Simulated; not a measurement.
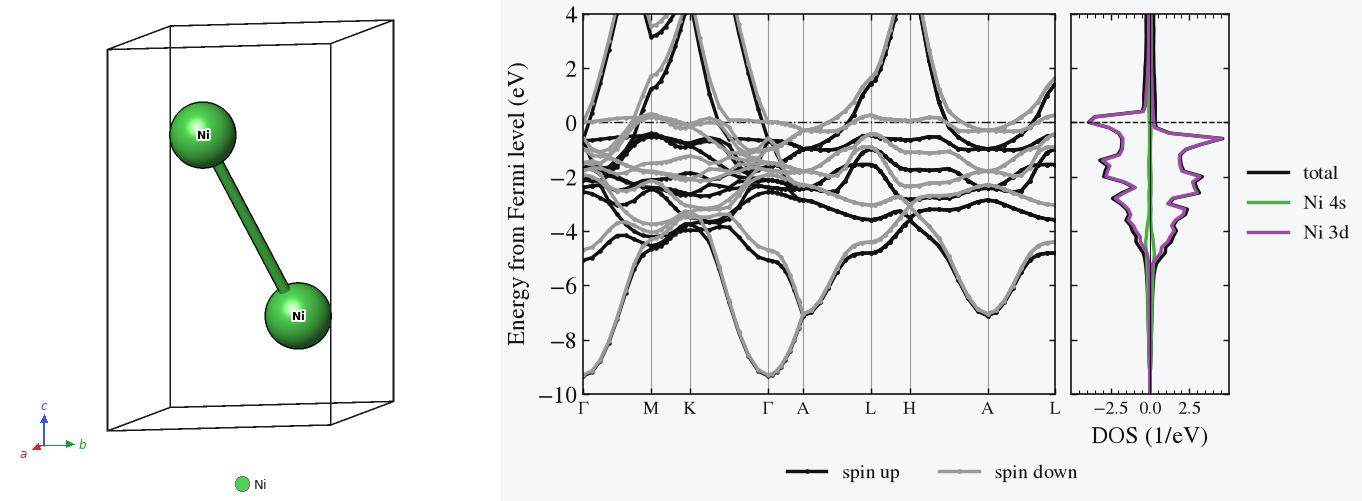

What does this figure show?

Band structure and density of states of Ni, space group P6_3/mmc, 2 atoms in the cell, beside the structure. Level of theory: DFT, LDA, PAW with the program's default frozen-core files, scalar-relativistic, spin-polarised, 15×15×8 k mesh, 420 eV cutoff. Energies are counted from the Fermi level. The path runs straight from each named point to the next. The partial curves are projected on Löwdin-orthogonalised atomic shells. Spin-down states are drawn negative.

A metal: 2 spin-up and 5 spin-down bands cross the Fermi level along this path. The density of states at the Fermi level is about 3.7 per eV and cell (mean within 0.25 eV), or 1.8 per atom. By projected weight, the states within 0.3 eV of the Fermi level are Ni 3d almost alone. At the Fermi level spin up gives about 0.35 and spin down about 3.3 states per eV, a polarisation (up − down)/(up + down) of about −0.8.

The cell is at −11 GPa in this functional.

Timing: the run behind this (2 atoms in its input) needed 43 s (wall time) on one thread (processor not recorded). The program was a development build.
